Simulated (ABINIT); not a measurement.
**Electronic-structure run of TiAl (part 3 of 4)**

The same run, continued: TiAl (P-6m2, 2 atoms in the cell); Kohn-Sham DFT of a periodic cell, AM05, JTH PAW PBE v2.0, no spin polarisation (ABINIT 10.8.3); cutoff 489.81 eV, 11×11×6 k-mesh, fermi-dirac of 0.05 eV. The structure derives from a Materials Project entry.

Geometry of the input (Å; fractional positions):
```
2.8673  0.0000  0.0000
-1.4336  2.4831  0.0000
0.0000  0.0000  4.6781
Ti 0.0000  0.0000  0.0000
Al 0.3333  0.6667  0.5000
```

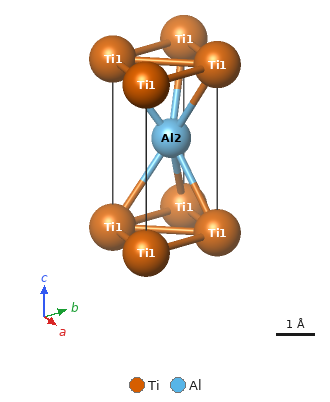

*The input geometry (ball-and-stick view of the cell of the calculation, seen slightly off an axis; atoms are numbered from 1 in the order of the input). An atom can appear more than once, as a periodic image.*

## Output, continued
```
 Non-SCF case, kpt   28 (  0.00000  0.00000  0.20000), residuals and eigenvalues=
  7.61E-12  2.01E-12  9.75E-12  8.18E-12  2.69E-12  3.31E-12  2.62E-12  4.84E-12
  8.64E-13  2.17E-12  6.80E-12  2.59E-12  5.70E-12  8.20E-12  6.92E-12  6.00E-12
  6.63E-12  1.17E-10
 -1.7754E+00 -9.1179E-01 -8.9614E-01 -8.9614E-01 -2.9820E-02  1.5292E-01
  2.5484E-01  3.3588E-01  3.3588E-01  3.8928E-01  3.8928E-01  4.6210E-01
  7.7454E-01  7.7454E-01  7.8271E-01  7.8271E-01  7.8599E-01  8.5008E-01
 Non-SCF case, kpt   29 (  0.00000  0.00000  0.30000), residuals and eigenvalues=
  4.29E-12  1.83E-12  4.27E-12  6.27E-12  7.16E-12  9.30E-12  3.65E-12  1.15E-12
  1.29E-12  1.64E-12  3.62E-12  8.92E-12  4.65E-12  8.83E-12  6.12E-12  4.89E-11
  5.56E-11  3.92E-08
 -1.7754E+00 -9.1184E-01 -8.9614E-01 -8.9614E-01 -2.0096E-02  1.2488E-01
  2.6546E-01  3.3602E-01  3.3602E-01  3.8844E-01  3.8844E-01  4.9260E-01
  7.4746E-01  7.7762E-01  7.7762E-01  7.8533E-01  7.8533E-01  8.4711E-01
 Non-SCF case, kpt   30 (  0.00000  0.00000  0.40000), residuals and eigenvalues=
  7.83E-12  6.79E-12  9.54E-12  9.77E-12  2.62E-12  1.28E-12  2.07E-12  3.24E-12
  2.39E-12  1.95E-12  1.24E-12  3.65E-12  7.63E-12  4.92E-12  2.77E-11  3.94E-11
  9.38E-10  9.36E-08
 -1.7754E+00 -9.1188E-01 -8.9614E-01 -8.9614E-01 -1.0141E-02  1.0334E-01
  2.7115E-01  3.3614E-01  3.3614E-01  3.8777E-01  3.8777E-01  5.2328E-01
  7.0948E-01  7.7380E-01  7.7380E-01  7.9534E-01  7.9534E-01  8.5347E-01
 Non-SCF case, kpt   31 (  0.00000  0.00000  0.50000), residuals and eigenvalues=
  4.17E-12  2.16E-12  4.92E-12  1.83E-12  4.27E-12  9.75E-12  1.86E-12  1.93E-12
  4.40E-12  2.39E-12  4.72E-12  8.46E-12  5.63E-12  4.46E-12  5.57E-11  3.72E-10
  2.64E-08  1.10E-05
 -1.7754E+00 -9.1190E-01 -8.9614E-01 -8.9614E-01 -5.5019E-03  9.4747E-02
  2.7293E-01  3.3618E-01  3.3618E-01  3.8751E-01  3.8751E-01  5.3797E-01
  6.9225E-01  7.7240E-01  7.7240E-01  7.9957E-01  7.9957E-01  8.5791E-01
 Non-SCF case, kpt   32 (  0.05556  0.00000  0.50000), residuals and eigenvalues=
  6.45E-12  8.56E-12  9.25E-12  5.44E-12  2.14E-12  2.09E-12  2.57E-12  1.53E-12
  3.23E-12  1.88E-12  3.97E-12  7.97E-12  5.40E-12  3.07E-12  4.25E-12  3.23E-10
  6.61E-08  1.71E-07
 -1.7753E+00 -9.1179E-01 -8.9681E-01 -8.9629E-01 -3.1108E-03  9.7962E-02
  2.7476E-01  3.3360E-01  3.3852E-01  3.8271E-01  3.8657E-01  5.4402E-01
  6.9227E-01  7.3026E-01  7.4913E-01  7.9863E-01  8.2798E-01  8.5051E-01
 Non-SCF case, kpt   33 (  0.11111  0.00000  0.50000), residuals and eigenvalues=
  8.99E-12  6.95E-12  9.87E-12  7.30E-12  4.23E-12  3.53E-12  2.40E-12  2.52E-12
  9.43E-13  3.65E-12  3.32E-12  7.22E-12  7.08E-12  9.79E-13  5.03E-12  1.76E-09
  1.06E-08  4.87E-05
 -1.7750E+00 -9.1148E-01 -8.9873E-01 -8.9672E-01  4.0410E-03  1.0743E-01
  2.7996E-01  3.2662E-01  3.4538E-01  3.7022E-01  3.8388E-01  5.5903E-01
  6.6679E-01  6.9229E-01  7.2085E-01  7.7922E-01  8.2044E-01  8.7165E-01
 Non-SCF case, kpt   34 (  0.16667  0.00000  0.50000), residuals and eigenvalues=
  4.26E-12  9.39E-12  8.42E-12  1.27E-12  2.49E-12  1.94E-12  1.73E-12  1.51E-12
  2.59E-12  1.23E-12  8.47E-13  5.12E-12  7.51E-12  7.54E-12  9.59E-12  6.97E-12
  1.23E-11  1.80E-06
 -1.7745E+00 -9.1100E-01 -9.0164E-01 -8.9739E-01  1.5890E-02  1.2261E-01
  2.8720E-01  3.1774E-01  3.5325E-01  3.5634E-01  3.7983E-01  5.6857E-01
  6.1519E-01  6.9186E-01  6.9654E-01  7.5583E-01  7.7063E-01  8.6886E-01
 Non-SCF case, kpt   35 (  0.22222  0.00000  0.50000), residuals and eigenvalues=
  7.88E-12  1.62E-12  6.15E-12  2.64E-12  3.06E-12  3.15E-12  6.87E-13  8.67E-13
  8.53E-12  2.49E-12  8.33E-13  3.59E-12  7.50E-12  2.94E-12  3.29E-12  3.48E-11
  3.24E-11  2.19E-07
 -1.7740E+00 -9.1041E-01 -9.0519E-01 -8.9820E-01  3.2317E-02  1.4255E-01
  2.9125E-01  3.1344E-01  3.3352E-01  3.7064E-01  3.7497E-01  5.3084E-01
  6.1651E-01  6.7646E-01  6.8683E-01  7.1974E-01  7.3806E-01  8.3530E-01
 Non-SCF case, kpt   36 (  0.27778  0.00000  0.50000), residuals and eigenvalues=
  9.35E-12  5.66E-12  2.01E-12  7.57E-12  3.99E-12  1.98E-12  6.88E-13  1.96E-12
  2.40E-12  2.20E-12  3.43E-12  2.22E-12  3.81E-12  6.94E-12  1.69E-12  9.20E-12
  7.51E-12  2.27E-10
 -1.7733E+00 -9.0978E-01 -9.0891E-01 -8.9906E-01  5.3126E-02  1.6571E-01
  2.8651E-01  3.1093E-01  3.2012E-01  3.6992E-01  3.8714E-01  4.8290E-01
  6.2889E-01  6.5075E-01  6.6044E-01  7.0210E-01  7.3451E-01  8.0468E-01
 Non-SCF case, kpt   37 (  0.33333  0.00000  0.50000), residuals and eigenvalues=
  7.89E-12  2.44E-12  4.11E-12  9.46E-12  5.78E-12  8.54E-12  3.90E-12  3.13E-12
  2.98E-12  2.73E-12  6.31E-13  1.41E-12  9.12E-12  7.47E-12  2.18E-12  3.88E-12
  3.66E-12  2.35E-10
 -1.7727E+00 -9.1238E-01 -9.0919E-01 -8.9986E-01  7.7982E-02  1.8933E-01
  2.8170E-01  2.8440E-01  3.2941E-01  3.6528E-01  4.0417E-01  4.4391E-01
  6.0353E-01  6.3064E-01  6.4825E-01  7.0198E-01  7.5027E-01  7.7796E-01
 Non-SCF case, kpt   38 (  0.38889  0.00000  0.50000), residuals and eigenvalues=
  2.90E-12  5.12E-12  6.95E-12  1.42E-12  9.88E-12  5.74E-12  4.41E-12  2.16E-12
  1.93E-12  1.19E-12  3.20E-12  5.10E-12  6.23E-12  3.39E-12  4.11E-12  3.85E-12
  7.42E-12  3.29E-11
 -1.7723E+00 -9.1518E-01 -9.0870E-01 -9.0051E-01  1.0622E-01  2.0861E-01
  2.5362E-01  2.8406E-01  3.3450E-01  3.6158E-01  4.1692E-01  4.1949E-01
  5.6428E-01  6.2577E-01  6.3969E-01  7.0399E-01  7.5658E-01  7.7927E-01
 Non-SCF case, kpt   39 (  0.44444  0.00000  0.50000), residuals and eigenvalues=
  6.15E-12  9.70E-12  9.81E-12  5.14E-12  4.24E-12  8.32E-12  7.91E-12  9.19E-12
  2.54E-12  5.71E-12  3.58E-12  7.51E-12  5.86E-12  7.23E-12  1.67E-12  2.25E-12
  4.48E-11  6.47E-08
 -1.7719E+00 -9.1699E-01 -9.0839E-01 -9.0094E-01  1.3590E-01  2.1891E-01
  2.2130E-01  2.9633E-01  3.3133E-01  3.5920E-01  4.0171E-01  4.3040E-01
  5.3846E-01  6.2089E-01  6.3462E-01  7.0616E-01  7.4240E-01  8.1214E-01
 Non-SCF case, kpt   40 (  0.50000  0.00000  0.50000), residuals and eigenvalues=
  6.62E-12  2.11E-12  7.22E-12  5.44E-12  7.75E-12  9.75E-12  1.61E-12  2.83E-12
  2.49E-12  6.19E-12  1.44E-12  4.46E-12  5.42E-12  1.01E-12  5.22E-12  2.57E-12
  3.38E-11  7.79E-07
 -1.7718E+00 -9.1762E-01 -9.0828E-01 -9.0109E-01  1.5489E-01  2.0118E-01
  2.2158E-01  3.0818E-01  3.2387E-01  3.5838E-01  3.9687E-01  4.3439E-01
  5.2951E-01  6.1901E-01  6.3293E-01  7.0711E-01  7.3737E-01  8.3194E-01
 Non-SCF case, kpt   41 (  0.46667  0.06667  0.50000), residuals and eigenvalues=
  6.09E-12  1.91E-12  3.23E-12  2.53E-12  9.31E-12  6.07E-12  2.88E-12  2.21E-12
  6.57E-12  8.52E-13  5.09E-13  3.56E-12  5.04E-12  3.04E-12  2.37E-11  3.17E-11
  8.41E-10  2.12E-05
 -1.7718E+00 -9.1732E-01 -9.0824E-01 -9.0169E-01  1.5746E-01  2.0310E-01
  2.2501E-01  3.0627E-01  3.2472E-01  3.5238E-01  3.9794E-01  4.3729E-01
  5.2883E-01  5.6968E-01  6.8581E-01  7.0240E-01  7.2115E-01  8.4053E-01
 Non-SCF case, kpt   42 (  0.43333  0.13333  0.50000), residuals and eigenvalues=
  7.47E-12  8.42E-12  1.30E-12  9.99E-12  3.33E-12  2.41E-12  8.64E-13  1.69E-12
  4.90E-12  8.80E-12  5.17E-12  5.04E-12  1.69E-12  5.14E-12  3.21E-12  1.33E-11
  1.64E-11  2.23E-05
 -1.7717E+00 -9.1644E-01 -9.0814E-01 -9.0339E-01  1.6510E-01  2.0866E-01
  2.3465E-01  3.0110E-01  3.2721E-01  3.3516E-01  4.0087E-01  4.4572E-01
  5.2151E-01  5.2697E-01  6.5587E-01  7.3039E-01  7.4393E-01  8.6273E-01
 Non-SCF case, kpt   43 (  0.40000  0.20000  0.50000), residuals and eigenvalues=
  5.42E-12  1.47E-12  5.54E-12  8.50E-12  6.04E-12  1.31E-12  5.20E-12  2.36E-12
  1.17E-12  2.13E-12  2.39E-12  7.06E-12  3.66E-12  5.50E-12  9.98E-12  3.59E-11
  1.73E-08  3.01E-06
 -1.7716E+00 -9.1505E-01 -9.0800E-01 -9.0585E-01  1.7769E-01  2.1703E-01
  2.4833E-01  2.9444E-01  3.0903E-01  3.3068E-01  4.0484E-01  4.5904E-01
  4.8409E-01  5.2448E-01  6.0295E-01  7.5247E-01  7.9655E-01  8.8298E-01
 Non-SCF case, kpt   44 (  0.36667  0.26667  0.50000), residuals and eigenvalues=
  6.50E-12  7.45E-12  4.19E-12  3.21E-12  7.22E-12  2.31E-12  4.92E-12  5.14E-12
  2.34E-12  1.46E-12  6.77E-12  5.65E-12  2.13E-12  4.14E-12  4.51E-12  2.13E-11
  3.43E-06  9.36E-06
 -1.7714E+00 -9.1323E-01 -9.0859E-01 -9.0788E-01  1.9496E-01  2.2494E-01
  2.6131E-01  2.7942E-01  2.8921E-01  3.3365E-01  4.0802E-01  4.6064E-01
  4.7620E-01  5.2140E-01  5.5848E-01  7.8136E-01  8.3973E-01  8.5506E-01
 Non-SCF case, kpt   45 (  0.33333  0.33333  0.50000), residuals and eigenvalues=
  9.86E-12  4.36E-12  2.01E-12  6.92E-12  3.69E-12  2.23E-12  4.98E-12  1.41E-12
  2.12E-12  1.38E-12  3.19E-12  2.03E-12  7.49E-13  7.90E-12  4.03E-12  6.53E-09
  5.65E-07  3.14E-05
 -1.7714E+00 -9.1117E-01 -9.1105E-01 -9.0783E-01  2.1478E-01  2.1850E-01
  2.6429E-01  2.6624E-01  2.8836E-01  3.3468E-01  4.0863E-01  4.5323E-01
  4.8986E-01  5.1442E-01  5.4029E-01  8.0801E-01  8.2702E-01  8.5982E-01
 Non-SCF case, kpt   46 (  0.30303  0.30303  0.50000), residuals and eigenvalues=
  9.31E-12  1.54E-12  1.63E-12  9.36E-12  1.41E-12  1.81E-12  4.04E-12  3.20E-12
  1.36E-12  2.02E-12  9.72E-12  1.44E-12  1.62E-12  5.74E-12  3.16E-12  1.82E-10
  2.57E-07  8.24E-07
 -1.7714E+00 -9.1279E-01 -9.0902E-01 -9.0788E-01  1.8846E-01  2.3942E-01
  2.6373E-01  2.7118E-01  2.8581E-01  3.3424E-01  4.1005E-01  4.5761E-01
  4.7676E-01  5.2888E-01  5.4925E-01  7.8332E-01  8.4106E-01  8.5407E-01
 Non-SCF case, kpt   47 (  0.27273  0.27273  0.50000), residuals and eigenvalues=
  7.40E-12  1.48E-12  7.32E-12  9.10E-12  5.24E-12  2.77E-12  4.84E-13  1.54E-12
  5.57E-13  1.04E-12  9.21E-13  5.90E-13  3.51E-12  1.87E-12  3.30E-12  6.28E-09
  3.94E-07  8.20E-05
 -1.7716E+00 -9.1361E-01 -9.0806E-01 -9.0690E-01  1.5613E-01  2.5532E-01
  2.6399E-01  2.7900E-01  2.8304E-01  3.3298E-01  4.1745E-01  4.5922E-01
  4.6818E-01  5.5370E-01  5.7180E-01  7.5514E-01  8.0304E-01  9.0161E-01
 Non-SCF case, kpt   48 (  0.24242  0.24242  0.50000), residuals and eigenvalues=
  4.70E-12  4.81E-12  4.26E-12  5.13E-12  2.93E-12  1.28E-12  9.94E-12  1.01E-12
  1.16E-12  2.38E-12  8.16E-13  1.19E-12  6.28E-12  1.36E-12  9.14E-12  4.87E-11
  5.77E-09  6.11E-04
 -1.7719E+00 -9.1342E-01 -9.0837E-01 -9.0482E-01  1.2462E-01  2.3642E-01
  2.7685E-01  2.8747E-01  2.9709E-01  3.2958E-01  4.3309E-01  4.4237E-01
  4.8334E-01  5.8288E-01  6.0431E-01  7.3311E-01  7.6313E-01  9.0030E-01
 Non-SCF case, kpt   49 (  0.21212  0.21212  0.50000), residuals and eigenvalues=
  5.87E-12  9.36E-12  6.00E-12  5.55E-12  3.81E-12  2.79E-12  1.34E-12  1.40E-12
  6.88E-13  6.49E-13  9.44E-13  5.53E-13  1.42E-12  5.13E-12  1.35E-12  2.05E-11
  7.62E-11  9.16E-05
 -1.7724E+00 -9.1219E-01 -9.0881E-01 -9.0287E-01  9.5506E-02  2.1133E-01
  2.8018E-01  3.0284E-01  3.1821E-01  3.2339E-01  4.2451E-01  4.5690E-01
  5.0343E-01  6.1616E-01  6.4367E-01  7.1847E-01  7.2507E-01  8.9188E-01
 Non-SCF case, kpt   50 (  0.18182  0.18182  0.50000), residuals and eigenvalues=
  8.92E-12  1.50E-12  8.28E-12  2.34E-12  3.03E-12  2.96E-12  9.19E-13  1.50E-12
  9.48E-13  1.05E-12  2.39E-12  1.22E-12  2.68E-12  2.49E-12  7.78E-12  3.38E-12
  4.26E-11  2.09E-04
 -1.7729E+00 -9.1004E-01 -9.0935E-01 -9.0111E-01  6.9492E-02  1.8507E-01
  2.8703E-01  3.1498E-01  3.1528E-01  3.3986E-01  4.0545E-01  4.8786E-01
  5.2930E-01  6.5173E-01  6.8811E-01  6.9003E-01  7.1149E-01  8.7675E-01
 Non-SCF case, kpt   51 (  0.15152  0.15152  0.50000), residuals and eigenvalues=
  5.45E-12  6.68E-12  4.52E-12  8.22E-12  6.75E-13  1.06E-12  2.40E-12  1.34E-12
  1.67E-12  1.45E-12  1.18E-12  5.46E-12  4.34E-12  5.23E-12  5.31E-12  2.44E-11
  1.29E-11  9.90E-04
 -1.7735E+00 -9.0994E-01 -9.0721E-01 -8.9959E-01  4.7003E-02  1.6017E-01
  2.9630E-01  3.0539E-01  3.2843E-01  3.5745E-01  3.8646E-01  5.2466E-01
  5.6063E-01  6.5976E-01  6.8169E-01  7.1747E-01  7.3650E-01  8.5938E-01
 Non-SCF case, kpt   52 (  0.12121  0.12121  0.50000), residuals and eigenvalues=
  4.10E-12  3.86E-12  4.68E-12  6.94E-12  3.60E-12  6.20E-12  1.45E-12  4.04E-12
  1.10E-12  1.15E-12  1.31E-12  5.53E-12  1.14E-12  4.02E-12  2.96E-12  6.87E-10
  1.36E-08  1.00E-06
 -1.7741E+00 -9.1054E-01 -9.0407E-01 -8.9834E-01  2.8312E-02  1.3807E-01
  2.9550E-01  3.0710E-01  3.4279E-01  3.6918E-01  3.7019E-01  5.6216E-01
  5.9379E-01  6.4228E-01  6.9095E-01  7.4883E-01  7.8770E-01  8.4050E-01
 Non-SCF case, kpt   53 (  0.09091  0.09091  0.50000), residuals and eigenvalues=
  9.33E-12  7.85E-12  1.40E-12  4.32E-12  2.51E-12  1.30E-12  8.50E-13  2.23E-12
  9.66E-12  2.68E-12  5.74E-12  8.03E-12  5.51E-12  7.24E-12  7.94E-12  5.08E-07
  3.33E-05  1.75E-04
 -1.7746E+00 -9.1108E-01 -9.0100E-01 -8.9737E-01  1.3607E-02  1.1978E-01
  2.8653E-01  3.1791E-01  3.5496E-01  3.5786E-01  3.7868E-01  5.7201E-01
  6.3195E-01  6.6095E-01  6.9217E-01  7.8965E-01  8.2635E-01  8.4071E-01
 Non-SCF case, kpt   54 (  0.06061  0.06061  0.50000), residuals and eigenvalues=
  8.81E-12  1.08E-12  6.91E-12  7.74E-12  2.65E-12  7.32E-12  5.88E-12  2.16E-12
  3.53E-12  1.75E-12  6.68E-12  1.51E-12  2.97E-12  7.08E-13  4.64E-12  8.33E-09
  7.40E-07  1.12E-06
 -1.7751E+00 -9.1152E-01 -8.9844E-01 -8.9668E-01  3.0189E-03  1.0609E-01
  2.7928E-01  3.2736E-01  3.4456E-01  3.7221E-01  3.8388E-01  5.5727E-01
  6.8344E-01  6.9230E-01  7.0188E-01  8.1538E-01  8.2750E-01  8.4016E-01
 Non-SCF case, kpt   55 (  0.03030  0.03030  0.50000), residuals and eigenvalues=
  4.33E-12  5.97E-12  7.62E-12  7.75E-12  2.75E-12  2.80E-12  1.94E-12  1.18E-12
  1.36E-12  4.28E-12  7.83E-12  5.51E-12  1.98E-12  3.48E-12  3.46E-12  9.91E-10
  2.49E-09  3.57E-08
 -1.7753E+00 -9.1180E-01 -8.9673E-01 -8.9627E-01 -3.3675E-03  9.7618E-02
  2.7457E-01  3.3386E-01  3.3828E-01  3.8323E-01  3.8665E-01  5.4340E-01
  6.9227E-01  7.3718E-01  7.4502E-01  8.0689E-01  8.2002E-01  8.5147E-01
 Non-SCF case, kpt   56 (  0.00000  0.00000  0.50000), residuals and eigenvalues=
  4.17E-12  2.16E-12  4.92E-12  1.83E-12  4.27E-12  9.75E-12  1.86E-12  1.93E-12
  4.40E-12  2.39E-12  4.72E-12  8.46E-12  5.63E-12  4.46E-12  5.57E-11  3.72E-10
  2.64E-08  1.10E-05
 -1.7754E+00 -9.1190E-01 -8.9614E-01 -8.9614E-01 -5.5019E-03  9.4747E-02
  2.7293E-01  3.3618E-01  3.3618E-01  3.8751E-01  3.8751E-01  5.3797E-01
  6.9225E-01  7.7240E-01  7.7240E-01  7.9957E-01  7.9957E-01  8.5791E-01
```

The AM05 band structure behind this (2 atoms in its input) took 39 s of wall time on one thread of Arm Neoverse V1. The command was `abinit run.abi > log 2>&1`. The host was shared with other jobs, which can slow a run.
